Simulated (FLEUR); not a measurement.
## Energy of MoS2 along an even scaling of the cell

System: MoS2 (P-3m1, 3 atoms in the cell).
Method: Kohn-Sham DFT of a periodic cell, LDA, all-electron, no spin polarisation (FLEUR MaX-R8.1 (later development tree)).

The 5 runs differ only in the geometry, by an even scaling of the cell at fixed fractional positions. The structure derives from a Materials Project entry.

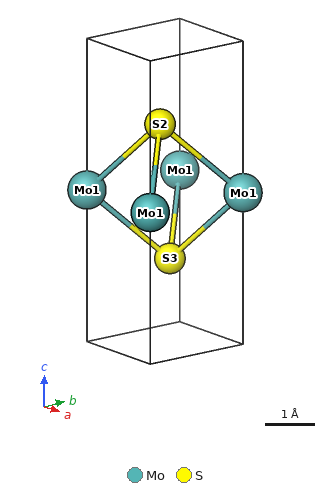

Figure 1. The structure of run 3 (ball-and-stick view of the cell of the calculation, seen slightly off an axis; atoms are numbered from 1 in the order of the input). An atom can appear more than once, as a periodic image.

**Input of run 3**
```
<?xml version="1.0" encoding="UTF-8" standalone="no"?>
<fleurInput fleurInputVersion="0.39">
   <comment>
      MoS2                                                                                                
   </comment>
   <calculationSetup>
      <cutoffs Kmax="5.57" Gmax="17.3" GmaxXC="17.3" numbands="0"/>
      <scfLoop itmax="60" minDistance="0.00001" maxIterBroyd="15" imix="Anderson" alpha="0.05" precondParam="0.0" spinf="2.0" sdNocoIR="T"/>
      <coreElectrons ctail="T" frcor="F" kcrel="0" coretail_lmax="0"/>
      <xcFunctional name="vwn" relativisticCorrections="F"/>
      <magnetism jspins="1"/>
      <soc l_soc="F" theta="0.0" phi="0.0" spav="F"/>
      <expertModes spex="0" secvar="F"/>
      <geometryOptimization l_f="F" forcealpha="1.0" forcemix="BFGS" epsdisp="0.00001" epsforce="0.00001"/>
      <ldaU l_linMix="F" mixParam="0.05" spinf="1.0"/>
   </calculationSetup>
   <cell>
      <bzIntegration valenceElectrons="26.0" mode="hist" fermiSmearingEnergy="0.00183747">
         <kPointListSelection listName="default-1"/>
         <!-- k-points included here -->
         <xi:include xmlns:xi="http://www.w3.org/2001/XInclude" href="kpts.xml"> </xi:include>
      </bzIntegration>
      <!-- symmetry operations included here -->
      <xi:include xmlns:xi="http://www.w3.org/2001/XInclude" href="sym.xml"> </xi:include>
      <bulkLattice scale="1.0000000000">
         <bravaisMatrix>
            <row-1>    6.0990240982762058     0.0000000000000000     0.0000000000000000</row-1>
            <row-2>   -3.0495120491381029     5.2819098072880326     0.0000000000000000</row-2>
            <row-3>    0.0000000000000000     0.0000000000000000    11.9288459326171079</row-3>
         </bravaisMatrix>
      </bulkLattice>
   </cell>
   <atomSpecies>
      <species name="Molybdenum (Mo)" element="Mo" atomicNumber="42">
         <mtSphere radius="2.35" gridPoints="801" logIncrement="0.016"/>
         <atomicCutoffs lmax="10" lnonsphr="10"/>
         <electronConfig flipSpins="F">
            <coreConfig>(1s1/2) (2s1/2) (2p1/2) (2p3/2) (3s1/2) (3p1/2) (3p3/2) (3d3/2) (3d5/2)</coreConfig>
            <valenceConfig>(4s1/2) (4p1/2) (4p3/2) (5s1/2) (4d3/2) (4d5/2)</valenceConfig>
            <stateOccupation state="(5s1/2)" spinUp="0.500000" spinDown="0.500000"/>
            <stateOccupation state="(4d3/2)" spinUp="1.000000" spinDown="1.000000"/>
            <stateOccupation state="(4d5/2)" spinUp="1.500000" spinDown="1.500000"/>
         </electronConfig>
         <energyParameters s="5" p="5" d="4" f="4"/>
         <lo type="SCLO" l="0" n="4" eDeriv="0"/>
         <lo type="SCLO" l="1" n="4" eDeriv="0"/>
         <lo type="SCLO" l="1" n="4" eDeriv="1"/>
         <lo type="SCLO" l="2" n="4" eDeriv="2"/>
         <lo type="SCLO" l="3" n="4" eDeriv="2"/>
      </species>
      <species name="Sulfur (S)" element="S" atomicNumber="16">
         <mtSphere radius="1.76" gridPoints="603" logIncrement="0.019"/>
         <atomicCutoffs lmax="8" lnonsphr="8"/>
         <electronConfig flipSpins="F">
            <coreConfig>(1s1/2) (2s1/2) (2p1/2) (2p3/2)</coreConfig>
            <valenceConfig>(3s1/2) (3p1/2) (3p3/2)</valenceConfig>
            <stateOccupation state="(3p1/2)" spinUp="0.666667" spinDown="0.666667"/>
            <stateOccupation state="(3p3/2)" spinUp="1.333333" spinDown="1.333333"/>
         </electronConfig>
         <energyParameters s="3" p="3" d="3" f="4"/>
         <lo type="SCLO" l="0" n="3" eDeriv="2"/>
         <lo type="SCLO" l="1" n="3" eDeriv="2"/>
         <lo type="SCLO" l="2" n="3" eDeriv="2"/>
         <lo type="SCLO" l="3" n="4" eDeriv="2"/>
      </species>
   </atomSpecies>
   <atomGroups>
      <atomGroup species="Molybdenum (Mo)">
         <relPos label="                   1">.0000000000 .0000000000 1.000/2.000</relPos>
         <force calculate="T" relaxXYZ="TTT"/>
      </atomGroup>
      <atomGroup species="Sulfur (S)">
         <relPos label="                   2">-1.000/3.000 1.000/3.000 -.2553193200</relPos>
         <relPos label="                   3">1.000/3.000 -1.000/3.000 .2553193200</relPos>
         <force calculate="T" relaxXYZ="TTT"/>
      </atomGroup>
   </atomGroups>
   <output dos="F" band="F" slice="F">
      <checks vchk="F" cdinf="F"/>
      <bandDOS minEnergy="-.5*Htr" maxEnergy="0.5*Htr" sigma="0.015" storeEVData="T"/>
      <vacuumDOS vacdos="F" integ="F" star="F" nstars="0" locx1="0.0" locy1="0.0" locx2="0.0" locy2="0.0" nstm="0" tworkf="0.0"/>
      <unfoldingBand unfoldBand="F" supercellX="1" supercellY="1" supercellZ="1"/>
      <plotting iplot="0" polar="F">
         <plot TwoD="T" vec1="  1.0  0.0  0.0" vec2="  0.0  1.0  0.0" vec3="  0.0  0.0  1.0" zero="  0.0  0.0  0.0" file="plot"/>
      </plotting>
      <chargeDensitySlicing numkpt="0" minEigenval="0.0" maxEigenval="0.0" nnne="0" pallst="F"/>
      <specialOutput eonly="F"/>
      <moessbauerParams electricFieldGradient="T" isomerShift="T" coreHyperfine="T" valenceHyperfine="T"/>
      <magneticCircularDichroism mcd="F" energyLo="-10.0" energyUp="0.0"/>
   </output>
  <!-- We include the file relax.xml here to enable relaxations (see documentation) -->
  <xi:include xmlns:xi="http://www.w3.org/2001/XInclude" href="relax.xml"> <xi:fallback/> </xi:include>
</fleurInput>
```

Command:
```bash
inpgen -f crystal.txt -profile fastHighL; fleur_MPI
```

Run 4 has the same physical settings and fractional positions; its lattice vectors (Å) are:
```
   3.269936    0.000000    0.000000
  -1.634968    2.831848    0.000000
   0.000000    0.000000    6.395542
```

**Results, with one run withheld**

```csv
run,volume per atom (Å³),"free energy per atom, from the lowest run given (meV)"
1,17.843,2.55
2,18.222,0.00
3,18.982,15.98
4,19.741,?
5,20.120,82.11
```

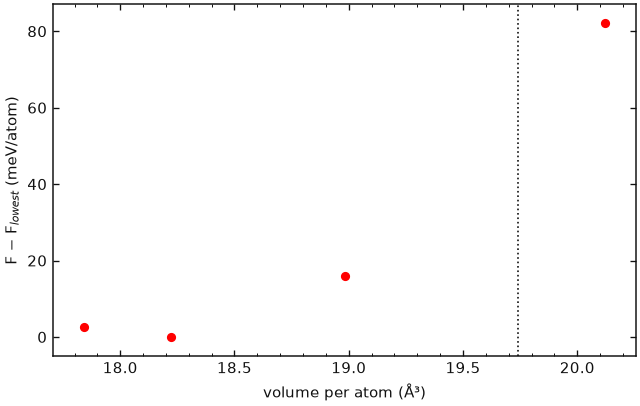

Figure 2. Free energy per atom of the runs given; the dotted line marks run 4.

Fit the runs given and predict run 4.

A quadratic polynomial in V^(−2/3) (the Birch–Murnaghan form), fitted to the 4 runs given, misses them by at most 0.06 meV per atom. With x = V^(−2/3) − 0.14164 Å⁻², it reads F = 8.6507 − 5585 x + 8.9619e+05 x² (meV per atom). At run 4 it gives 55.18 meV per atom, and the run itself gives 55.26. The fit has its minimum at 18.157 Å³ per atom, where V d²F/dV² gives 147 GPa. Cell shape and fractional positions are held, so this is the stiffness under even scaling; the relaxed bulk modulus wasn't computed and can be far lower in a crystal of layers, chains or molecules like this one.

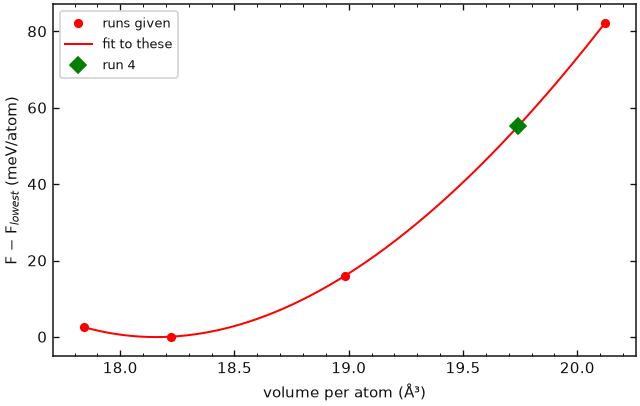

Figure 3. The fit and the withheld run.

**Output (run 4)**
```
Welcome to FLEUR        (www.flapw.de)
      MaX-Release 8.1          (www.max-centre.eu)

 ========== k-point set info ==========
 Selected k-point list: default-1
 k-point list type: mesh
 9 x 9 x 4
 Number of k points: 43

 ------------Calculation Setup---------------------------
 Number of MPI-tasks      :            1
 Number of PE/node        :            1
 Number of OMP-threads    :            1
 Most efficient MPI parallelization for:
           1          43
 Additional eigenvalue parallelization possible
 Number of basis functions:         1302
 Approximate size of matrices (H+S) per k-point:         0.025 GB
 --------------------------------------------------------

 Iteration:     1   Distance:      15.16219162 me/bohr^3

 Iteration:     2   Distance:      12.26426219 me/bohr^3

 Iteration:     3   Distance:       5.60472711 me/bohr^3

 Iteration:     4   Distance:      10.67002793 me/bohr^3

 Iteration:     5   Distance:       3.65747794 me/bohr^3

 Iteration:     6   Distance:       2.45549842 me/bohr^3

 Iteration:     7   Distance:       1.86318892 me/bohr^3

 Iteration:     8   Distance:       0.29694088 me/bohr^3

 Iteration:     9   Distance:       0.15959895 me/bohr^3

 Iteration:    10   Distance:       0.09992860 me/bohr^3

 Iteration:    11   Distance:       0.03891365 me/bohr^3

 Iteration:    12   Distance:       0.00983628 me/bohr^3

 Iteration:    13   Distance:       0.00538943 me/bohr^3

 Iteration:    14   Distance:       0.00101388 me/bohr^3

 Iteration:    15   Distance:       0.00014186 me/bohr^3

 Iteration:    16   Distance:       0.00013299 me/bohr^3

 Iteration:    17   Distance:       0.00004176 me/bohr^3

 Iteration:    18   Distance:       0.00000636 me/bohr^3

 ********************************************************************
 Run finished successfully
 Stop message:
   all done
 ********************************************************************
```

Run times: 5 timed runs behind this (LDA equation of state; inputs of 3 atoms) needed 5.9 to 6.6 min of wall time each (median 6.5 min), on one thread of AMD EPYC 7R43 (Zen 3). The hosts were shared with other jobs.
